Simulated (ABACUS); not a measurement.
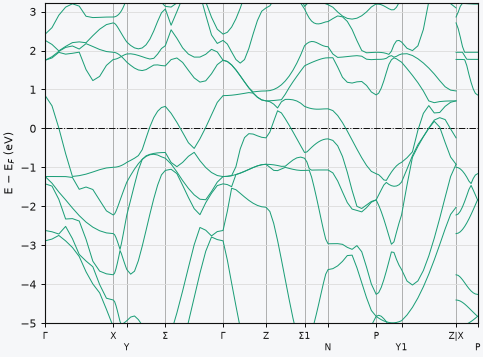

Band structure. Energies are counted from the Fermi level.

Which Bravais lattice do the labels of the path belong to?

A body-centred tetragonal lattice: the path Γ–X–Y–Σ–Γ–Z–Σ1–N–P–Y1–Z|X–P runs through the special points of its Brillouin zone.

System: TiAl3, space group I4/mmm (No. 139), 4 atoms in the primitive cell.

```
Ti Al
1.0
    -1.91111    1.91111    4.28067
     1.91111   -1.91111    4.28067
     1.91111    1.91111   -4.28067
Ti Al
1 3
Direct
  0.00000 0.00000 0.00000
  0.25000 0.75000 0.50000
  0.75000 0.25000 0.50000
  0.50000 0.50000 0.00000
```

ABACUS; WC, unnamed-code NC PBE, no spin polarisation, no spin-orbit coupling, 1156 eV cutoff, Fermi-Dirac smearing of 0.05 eV.

Is there a gap at the Fermi level?

A metal: 3 bands cross the Fermi level along this path.

Which levels at Γ lie nearest to the Fermi level?

At Γ the nearest levels lie 1.24 eV below and 0.84 eV above the Fermi level.

On which lines of the path do bands cross the Fermi level?

Bands cross the Fermi level on Γ–X, Y–Σ, Σ–Γ, Z–Σ1, N–P and Y1–Z, and not on X–Y, Γ–Z, Σ1–N, P–Y1 and X–P.

The density is read from an earlier self-consistent run, whose mesh may be coarse. The potentials were made for another functional. The cell comes from a database of computed structures, and whether it is the stable form of this composition wasn't checked. Bands are joined in order of energy, so crossings between the computed points show as kinks or gaps. In reduced coordinates of the cell that was run, X is (0.5, −0.5, 0), Y is (0.5, −0.5, 0.1), Σ is (0.3, −0.3, 0.3), Z is (0.5, 0.5, −0.5), Σ1 is (0.7, 0.3, −0.3), N is (0.5, 0, 0), P is (0.75, −0.25, −0.25) and Y1 is (0.9, 0.1, −0.5).

Time and hardware: the ABACUS run behind this (4 atoms in its input, one SCF iteration) needed 42 s on 4 MPI ranks of Intel Xeon Platinum 8259CL (Skylake/Cascade Lake). Command: `OMP_NUM_THREADS=1 mpirun -np 4 abacus > log`. The host was shared with other jobs, which can slow a run.
